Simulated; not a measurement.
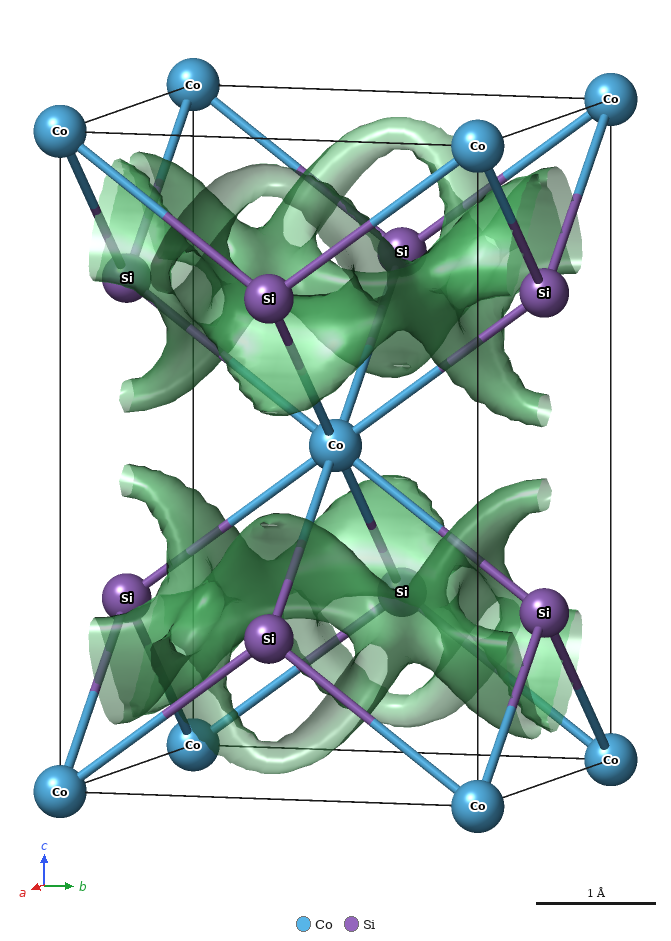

Figure 1: CoSi2. Isosurface of the ELF at 0.65 (green), seen slightly off an axis. Core shells and regions of very low density are left out. Sticks mark near contacts.

Space group Immm; a point of a scan over the structure, not its minimum; changed on purpose from its base cell (mode 6 frozen in at -0.041 Å, strain +e along z and -e/2 along x and y +0.0467); not relaxed (largest force 0.4 eV/Å); computed without spin polarisation; PAW files of the earlier set (soft_1).

These are results of DFT PBE, scalar-relativistic, plane waves, PAW, not measurements.

**What do the ELF domains correspond to?**

At this value the surface marks out sheets that run through the cell in two directions, counted in one cell of 6 atoms. Any copies at cell faces, edges or corners count once. Profiles from the grid: Co–Si (2.30 Å): the ELF peaks at about 0.75 in the valence shell of Si, 0.9 Å from its nucleus, and is about 0.50 at the midpoint. Co–Si (2.35 Å): the ELF peaks at about 0.75 in the valence shell of Si, 0.9 Å from its nucleus, and is about 0.50 at the midpoint.

Cost: the PBE single point behind this (3 atoms in its input) took 16 s of wall time on 2 threads of Arm Neoverse N1, with a peak memory of 0.48 GiB. Launch command: `dft run input.yaml --threads 2 --pin off --max-ram 4096MiB --backend cpu --events-out ev --progress --plain --runs-dir out`. The host was shared, so the time is rough. The program was a development build.
